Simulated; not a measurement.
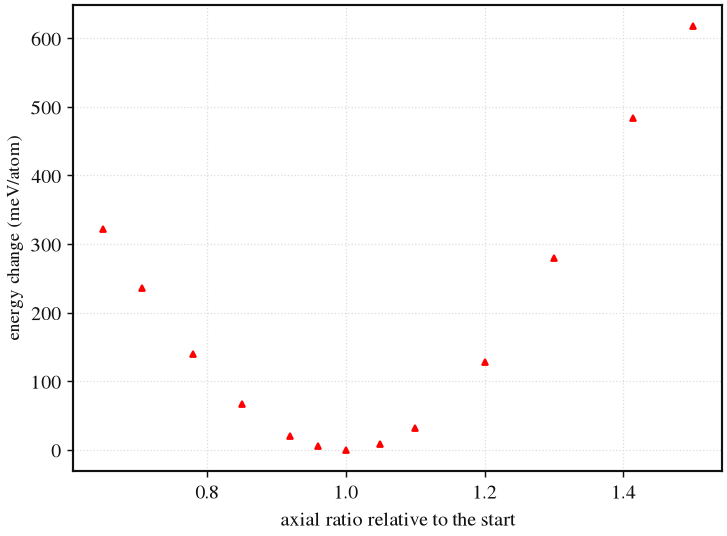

The plot gives the computed energy change against relative axial ratio for GaAs, space group F-43m (No. 216).

Cell as given: a = 3.998 Å, b = 3.998 Å, c = 3.998 Å, α = 60.00°, β = 60.00°, γ = 60.00°; 2 atoms.

Method: deformation of a crystal at fixed volume, lengths along the axis scaled against those across it, fractional coordinates fixed, by plane-wave density functional theory with PAW datasets, free energies less that of the undisturbed cell; scalar-relativistic. Level: r2SCAN, no spin polarisation.

- wave cutoff: 500 eV
- k mesh: 10×10×10
- occupations: Gaussian
- smearing width: 0.05 eV
- k shift: (0, 0, 0) (mesh steps)
- start: as given
- path: tetragonal
- axis direction: (0, 0, 1) (Cartesian unit vector)

The numbers behind the figure:

```csv
axial ratio relative to the start,energy change (meV/atom)
0.650,321
0.707,237
0.780,140
0.850,67
0.920,20
0.960,5
1.000,0
1.050,8
1.100,32
1.200,129
1.300,280
1.414,484
1.500,618
```

Note: gap closes along the scan on a mesh chosen for the insulator; reference crystal is not relaxed.

Timing: 13 of the runs behind this (r2SCAN single point; inputs of 2 atoms) took 5.8 to 18 s of wall time each (median 14 s), on one thread of Intel Xeon at 2.7 GHz. Launch command: `dft run input.yaml --threads 1 --pin off --max-ram 2560MiB --backend cpu --events-out ev --progress --plain --runs-dir out`. The hosts were shared with other jobs. The program was a development build.
